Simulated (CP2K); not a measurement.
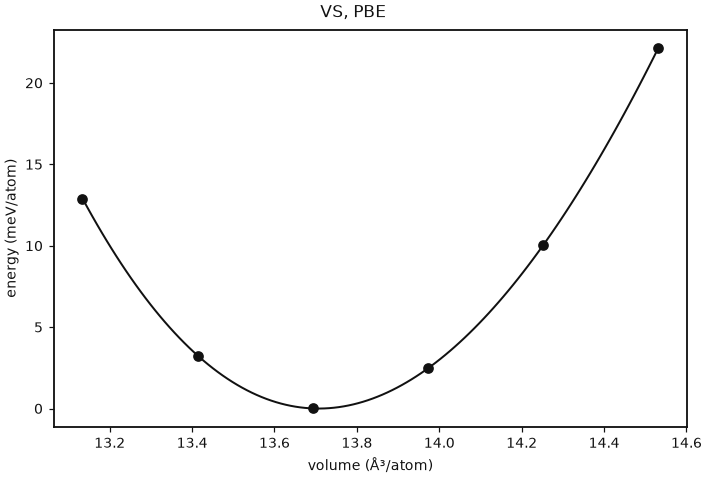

Plotted: energy against volume for VS, space group P6_3/mmc (No. 194).

Starting cell:
```cif
data_structure
_symmetry_space_group_name_H-M 'P 1'
_symmetry_Int_Tables_number 1
_cell_length_a 3.3400
_cell_length_b 3.3400
_cell_length_c 5.7850
_cell_angle_alpha 90.000
_cell_angle_beta 90.000
_cell_angle_gamma 120.000
_cell_volume 55.89
loop_
_atom_site_label
_atom_site_type_symbol
_atom_site_fract_x
_atom_site_fract_y
_atom_site_fract_z
_atom_site_occupancy
V1 V 0.00000 0.00000 0.50000 1
V2 V 0.00000 0.00000 0.00000 1
S1 S 0.66667 0.33333 0.75000 1
S2 S 0.33333 0.66667 0.25000 1
```

Calculation (CP2K 2026.2): DFT in Gaussian orbitals with a plane-wave density, collinear spins; energies at scaled volumes of the given cell, shape and fractions fixed, counted from the fit's minimum, third-order Birch-Murnaghan fit. Level: PBE, collinear spin.

- k mesh: 9×9×5
- occupations: Fermi–Dirac
- smearing width: 0.05 eV
- potentials: GTH PBE with UZH TZVP basis
- density cutoff: 6123 eV
- program settings: ngrids 5, basis sets V TZVP-MOLOPT-PBE-GTH-q13, basis sets S TZVP-MOLOPT-PBE-GTH-q6, cutoff ry 450 Ry, rel cutoff ry 60 Ry

From this curve and the settings, what does the calculation give for the pressure at the same points?

The pressure falls from 7.50 GPa at volume 13.13 Å³/atom to −8.15 GPa at 14.53 Å³/atom, and changes sign near 13.71 Å³/atom.

```csv
volume (Å³/atom),pressure (GPa)
13.13,7.50
13.41,3.62
13.69,0.16
13.97,-2.93
14.25,-5.69
14.53,-8.15
```

Keep in mind: shape and atomic fractions are frozen while scaling, which makes layered, chain and framework solids too stiff.

Timing: the PBE equation of state behind this (4 atoms in its input) took 31 min of wall time on one thread of Arm Neoverse V1. The host was shared with other jobs, which can slow a run.
